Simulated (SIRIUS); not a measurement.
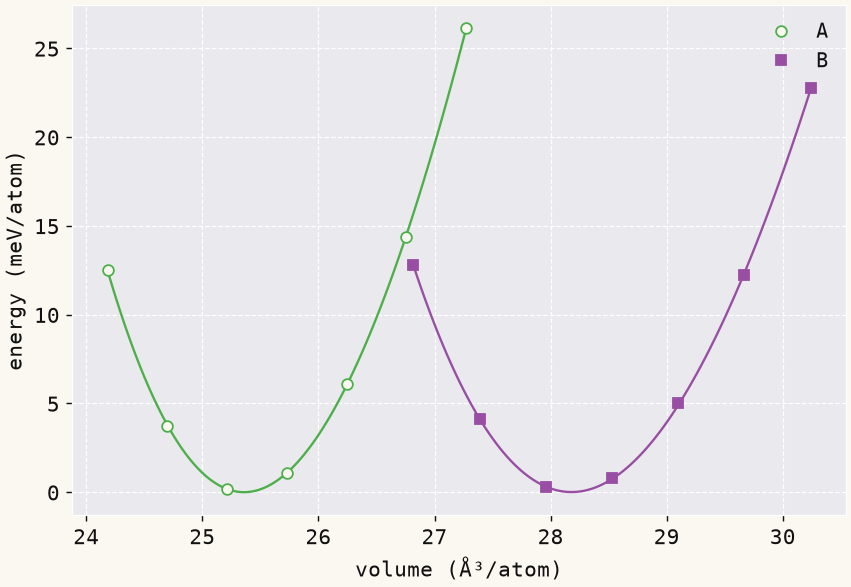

The figure compares two calculations of the energy against volume, each curve from its own zero. The first is for InP, space group P6_3mc (No. 186).

The cell holds 4 atoms.

Calculation (SIRIUS 7.12.0): all-electron LAPW DFT, no spin polarisation; energies at scaled volumes of the given cell, shape and fractions fixed, counted from the fit's minimum, third-order Birch-Murnaghan fit. Level: PBEsol.

- k mesh: 7×7×4
- occupations: Fermi–Dirac
- smearing width: 0.05 eV
- potentials: all electron FP LAPW
- program settings: basis apw+lo standard, gk cutoff 3.55 1/bohr, pw cutoff 20 1/bohr

In the second, P is replaced by As on all its sites, which gives InAs in the same structure.

Which of A and B is the second calculation, and what did the change do?

Answer. B. The equilibrium volume rises from 25.36 to 28.18 Å³/atom (+11 %) and the bulk modulus falls from 66.9 to 56.0 GPa (−16 %).

For both, limits of the calculation: the atomic fractions, and in a volume scan the shape, are frozen while scaling, which makes layered, chain and framework solids too stiff.

V0 and the bulk modulus come from third-order Birch–Murnaghan fits.

Run times: of two timed runs behind this (PBEsol equation of state; inputs of 4 atoms), the shorter took 19 min of wall time and the longer 47 min, on one thread of Arm Neoverse N1 or Arm Neoverse V1. The hosts were shared, so the times are rough.
